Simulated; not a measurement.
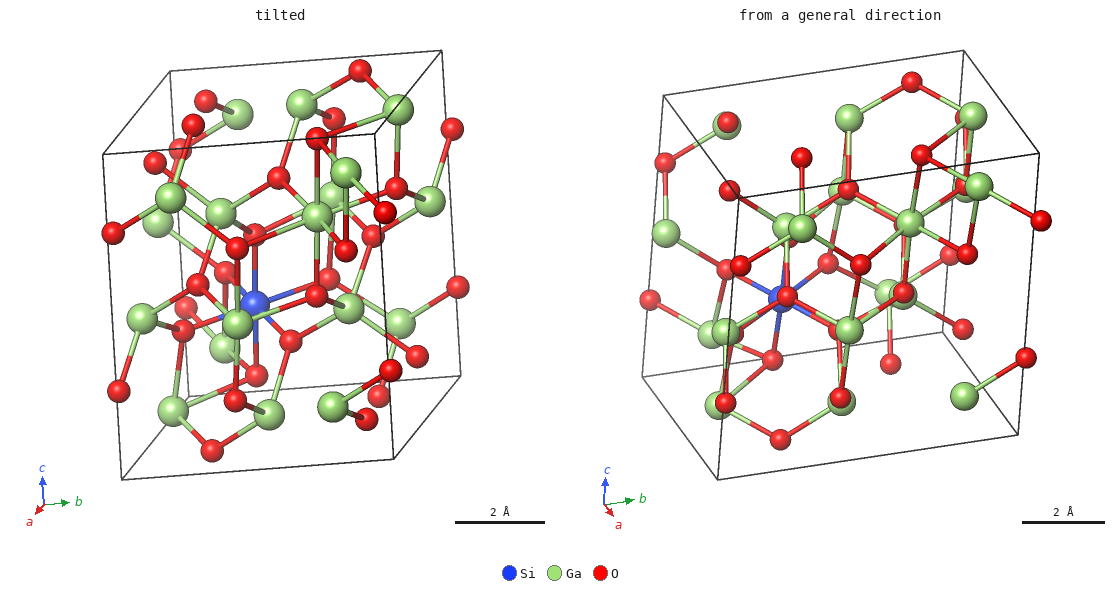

View slightly off an axis and from a general direction, drawn as a ball-and-stick model. The supercell is outlined; an atom on or near a face, edge or corner is repeated at each equivalent position. The host is Ga₂O₃, in a cell of 40 sites, and the cell is neutral.

### What defect is present?

Silicon on a gallium site (a substitutional impurity). It is bonded to six O in a distorted octahedral arrangement at about 1.8 to 1.9 Å.

Calculation details: DFT PBEsol, scalar-relativistic, plane waves, PAW; a plane-wave cutoff of 420 eV, 2×2×2 k-mesh, Gaussian smearing of 0.02 eV, collinear spins.

### Is there a net moment in the defective cell?

No net moment in this solution.

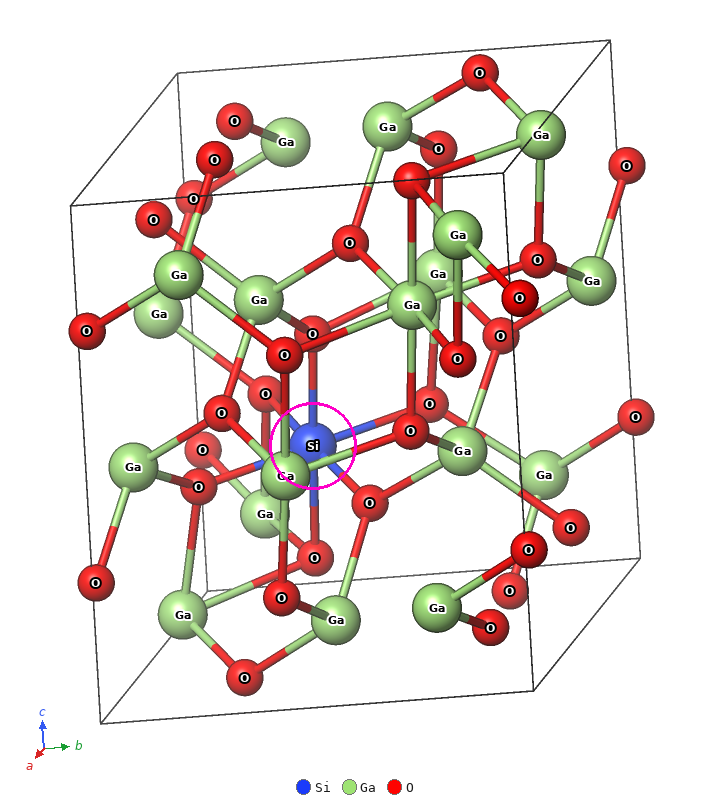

The same cell with a ring at the defect's site.

The atoms were relaxed in the host's cell with the program, DFT PBEsol, scalar-relativistic, plane waves, PAW.

Time and hardware: a run of the PBEsol relaxation behind this (40 atoms in its input) took 2 min of wall time on 8 threads of Arm Neoverse V2, with a peak memory of 3.5 GiB. The machine was shared, so the time is rough. The program was a development build.
